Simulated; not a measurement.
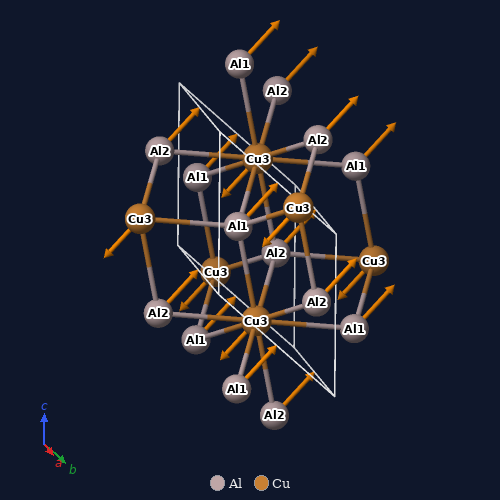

The system is Al₂Cu (Fm-3m, No. 225; 3 atoms in the cell); the picture shows the reference structure; orange arrows give the pattern of the mode. The energy is mapped over a normal mode and a strain (zone-centre modes of the 3-atom cell of this scan). First axis: amplitude of mode 4 (265 cm⁻¹), largest displacement in the unstrained cell. Second axis: equal normal strain along x and y. Nothing is relaxed (the pattern is fixed in fractional coordinates). The grid has 7 × 7 points; 28 points were computed and 21 follow by symmetry. Points are written as (first, second). Energies: meV per cell, counted from the lowest grid point. Level of theory: DFT PBEsol, scalar-relativistic, plane waves, PAW. Settings: cutoff 520 eV, k-mesh 14×14×14, gaussian smearing 0.15 eV, no spin polarisation.

Its coordinates:

```yaml
crystal:
  lattice:
    - [-2.02461, 2.02461, 2.86316]
    - [2.02461, -2.02461, 2.86316]
    - [2.02461, 2.02461, -2.86316]
  atoms:
    - { symbol: Al, position: [0.75000, 0.25000, 0.50000] }
    - { symbol: Al, position: [0.25000, 0.75000, 0.50000] }
    - { symbol: Cu, position: [0.50000, 0.50000, 0.00000] }
```

The input of one point:

```yaml
crystal:
  lattice:
    - [-2.0246107077, 2.0246107077, 2.863159453]
    - [2.0246107077, -2.0246107077, 2.863159453]
    - [2.0246107077, 2.0246107077, -2.863159453]
  atoms:
    - { symbol: Al, position: [0.75, 0.25, 0.5] }
    - { symbol: Al, position: [0.25, 0.75, 0.5] }
    - { symbol: Cu, position: [0.5, 0.5, 0.0] }
basis:
  ecutwfc: 520.0
kpoints:
  mp_grid: { grid: [14, 14, 14] }
hamiltonian:
  xc: pbesol
  pseudopotentials: { kind: paw, paw: { folder: soft_1 } }
scf:
  occupations: { method: gaussian, width: 0.15 }
output:
  forces: true
  stress: true
  eigenvalues: true
```

Range: amplitude of mode 4 (265 cm⁻¹), largest displacement in the unstrained cell from −0.108 to 0.108 Å; equal normal strain along x and y from −4.00 to 4.00 %.

Question: Predict the map.

Answer: The lowest grid point is at (0.000 Å, 0.00 %). It is the only kind of minimum in the scanned range. The highest grid point, (−0.108 Å, −4.00 %), lies 306 meV above the lowest.

```csv
"second ↓, first →",−0.108,−0.072,−0.036,0.000,0.036,0.072,0.108
4.00,223,156,115,102,115,156,223
2.67,178,105,62,47,62,105,178
1.33,152,75,28,12,28,75,152
0.00,150,67,17,0,17,67,150
−1.33,173,84,31,13,31,84,173
−2.67,224,130,73,55,73,130,224
−4.00,306,207,147,127,147,207,306
```

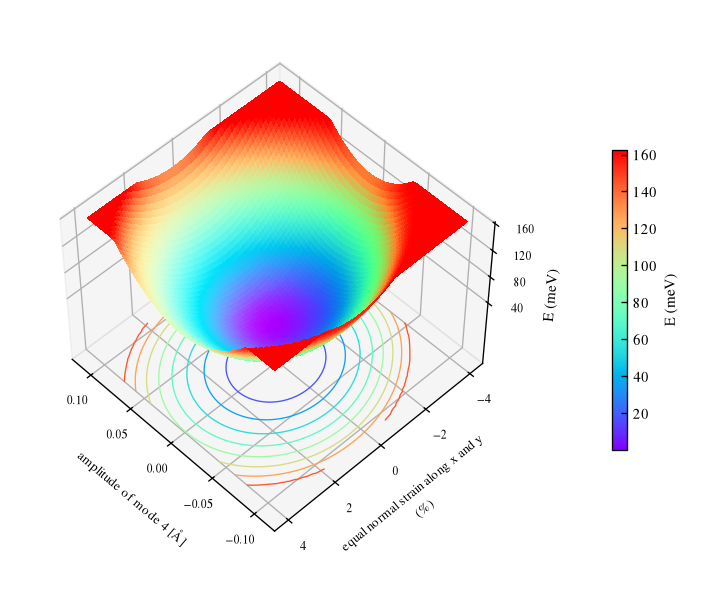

In the figure: a relief with its contours projected below, the highest walls cut off. Between grid points the surface is interpolated.

The whole map (28 points run) took 19 min on 2 threads of Arm Neoverse N1 (shared host).
